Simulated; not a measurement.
The calculation's input:

```
crystal:
  lattice:
    - [0.0, -7.2420009765, 0.0]
    - [7.2420009765, 0.0, 0.0]
    - [-3.6210004882, 3.6210004882, 5.282437799]
  atoms:
    - { symbol: Zr, position: [0.5, 0.5, 0.0] }
    - { symbol: Zr, position: [1.0, 0.5, 0.0] }
    - { symbol: Zr, position: [0.5, 0.0, 0.0] }
    - { symbol: Zr, position: [1.0, 0.0, 0.0] }
    - { symbol: Zr, position: [0.5, 0.5, 0.5] }
    - { symbol: Zr, position: [0.0, 0.5, 0.5] }
    - { symbol: Zr, position: [0.5, 0.0, 0.5] }
    - { symbol: Zr, position: [0.0, 0.0, 0.5] }
    - { symbol: O, position: [0.4035946913, 0.6535946913, 0.3071893825] }
    - { symbol: O, position: [0.9035946913, 0.6535946913, 0.3071893825] }
    - { symbol: O, position: [0.4035946913, 0.1535946913, 0.3071893825] }
    - { symbol: O, position: [0.9035946913, 0.1535946913, 0.3071893825] }
    - { symbol: O, position: [0.6535946913, 0.4035946913, 0.8071893825] }
    - { symbol: O, position: [0.1535946913, 0.4035946913, 0.8071893825] }
    - { symbol: O, position: [0.6535946913, 0.9035946913, 0.8071893825] }
    - { symbol: O, position: [0.1535946913, 0.9035946913, 0.8071893825] }
    - { symbol: O, position: [0.8464053087, 0.5964053087, 0.6928106175] }
    - { symbol: O, position: [0.3464053087, 0.5964053087, 0.6928106175] }
    - { symbol: O, position: [0.8464053087, 0.0964053087, 0.6928106175] }
    - { symbol: O, position: [0.3464053087, 0.0964053087, 0.6928106175] }
    - { symbol: O, position: [0.0964053087, 0.3464053087, 0.1928106175] }
    - { symbol: O, position: [0.5964053087, 0.3464053087, 0.1928106175] }
    - { symbol: O, position: [0.0964053087, 0.8464053087, 0.1928106175] }
    - { symbol: O, position: [0.5964053087, 0.8464053087, 0.1928106175] }
    - { symbol: C, position: [0.2469667313, 0.2526449116, 0.4853368879] }
basis:
  ecutwfc: 420
  xc_grid: 2
kpoints:
  mp_grid: { grid: [2, 2, 2], shift: [0.0, 0.0, 0.0] }
hamiltonian:
  xc: pbe
scf:
  occupations: { method: gaussian, width: 0.02 }
output:
  forces: true
  stress: false
  eigenvalues: true
  write_density: true
  write_potential: true
  elf: true
  volumetric_format: npy
relax:
  adjacent_minimum: "off"
  f_tol: 0.02
  max_steps: 60
```

Run with:

```sh
dft run input.yaml --threads 4 --pin off --max-ram 10240MiB --backend cpu --events-out ev --progress --plain --runs-dir out
```

The fields are those of the relaxed geometry.

These are results of DFT PBE, scalar-relativistic, plane waves, PAW, not measurements.

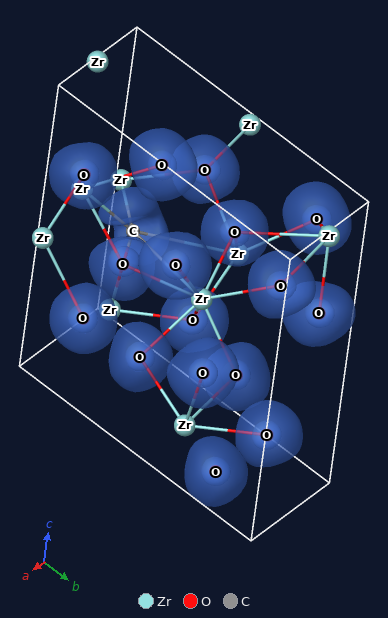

Zr8CO16 (cell with a defect). Isosurface of the ELF at 0.7 (blue), seen slightly off an axis. Core shells and regions of very low density are left out. Sticks mark near contacts.

In a PAW calculation such maps are meaningful between the atoms, not at the nuclei.

Question: Identify the bonds, lone pairs and shells in this picture.

Answer: The surface consists of one region on O in which the atom's valence shell and bonds are merged, one region wrapped around C (its valence shell) and 15 regions wrapped around O (the valence shell of each), counted in one cell of 25 atoms. Regions shared between cells count once.

Values along the shortest contacts:
C–O (1.31 Å): the ELF peaks at about 0.85 between the atoms. Zr–O (2.04 Å): the ELF peaks at about 0.85 in the valence shell of O, 0.6 Å from its nucleus, and drops to about 0.25 between the two atoms (no shared electron pair shows on this line).

Cost: a run of the PBE relaxation behind this (25 atoms in its input) took 41 s (wall time) on 4 threads of AMD EPYC 9R45 (Zen 5), with a peak memory of 1.2 GiB. The host was shared with other jobs. The program was a development build.
